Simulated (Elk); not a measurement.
The coordinates of a crystal:

```yaml
crystal:
  lattice:
    - [4.42528, 0.00000, 0.00000]
    - [0.00000, 4.42528, 0.00000]
    - [0.00000, 0.00000, 6.16581]
  atoms:
    - { symbol: Tb, position: [0.00000, 0.00000, 0.00000] }
    - { symbol: Te, position: [0.00000, 0.00000, 0.50000] }
    - { symbol: Tb, position: [0.50000, 0.50000, 0.50000] }
    - { symbol: Te, position: [0.50000, 0.50000, 0.00000] }
```

Question: Give a crystallographic description of this input.

Answer: The formula is TbTe. The space group is I4/mmm (No. 139); the lattice is body-centred tetragonal. Cell content: 2 Tb, 2 Te, that is 2 formula units. Each Tb has six Te in an octahedral arrangement at 3.08 to 3.13 Å. The neighbours of Te are six Tb in an octahedral arrangement at 3.08 to 3.13 Å. The bonds build a three-dimensional framework.

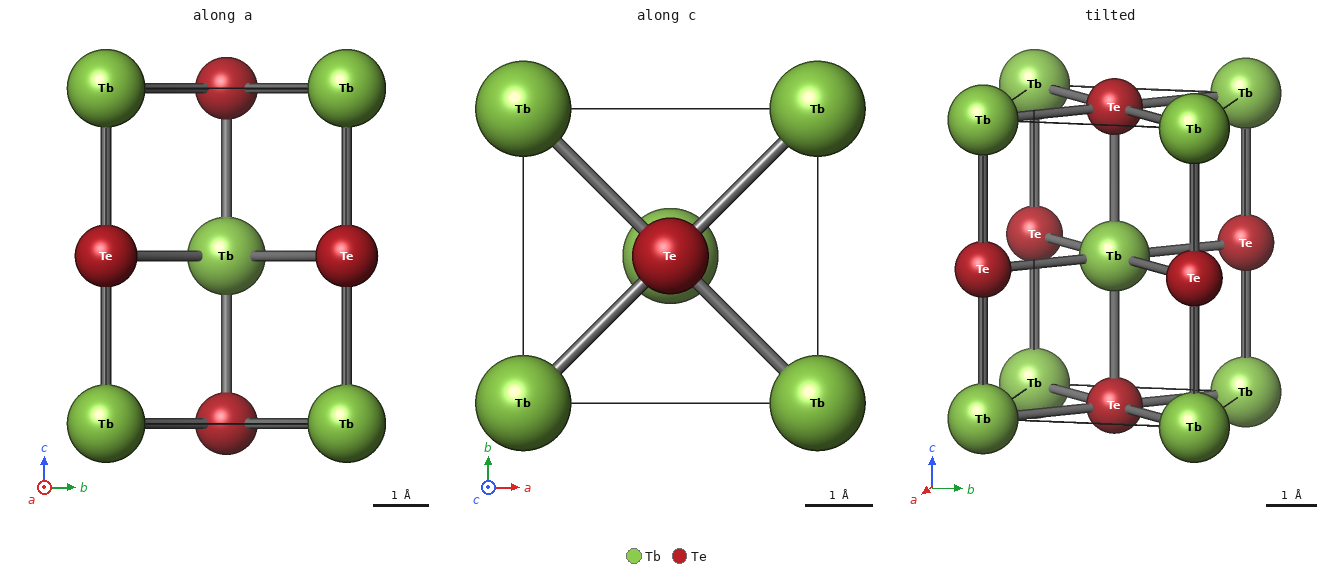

Figure: ball-and-stick view along the a axis, along the c axis and slightly off an axis. The outline marks the conventional unit cell. Colours: terbium green, tellurium red.

The structure comes from a structure listed in the Materials Project. The cell was then strained or its atoms displaced on purpose. A calculation with Elk used it as input.

Timing: the Elk run behind this (2 atoms in its input) needed 4.6 min of wall time on one thread of Arm Neoverse V2. Launch command: `OMP_NUM_THREADS=1 elk`. The host was shared with other jobs.
